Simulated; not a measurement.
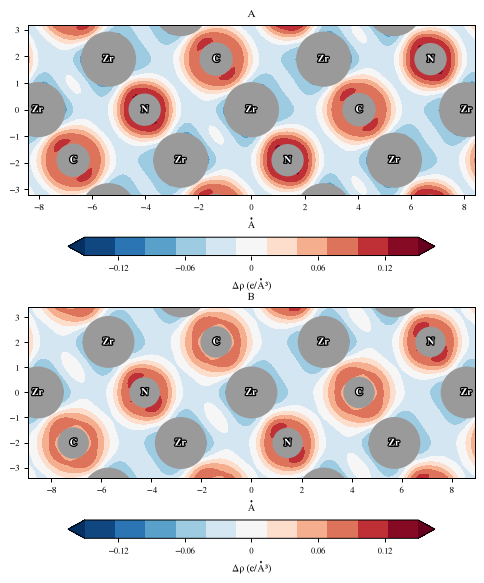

Zr2CN: deformation density on the (110) plane of the conventional cell at two volumes, with the same fractional coordinates and one colour scale. Grey discs cover the cores.

Space group R-3m. The cell comes from a database of computed structures, not from a measurement.

These are results of DFT PBE, scalar-relativistic, plane waves, PAW, not measurements.

> Which panel is the larger cell, by how much, and what changes?

B is the larger cell: B has 120 % of the volume of A.
- The pressure is 0 GPa in A and −29 GPa in B.
- Bader charges in A: Zr +1.93, C −2.04 and N −1.82 e; in B: Zr +1.95, C −2.06 and N −1.84 e.
- The rearranged charge is 0.26 e an atom in A and 0.27 e in B.
- The scaled cell isn't relaxed: forces reach 0.4 eV/Å.

Run times: 82 s (base cell) and 97 s (scaled cell), on 1 thread of Arm Neoverse N1, on a shared host.
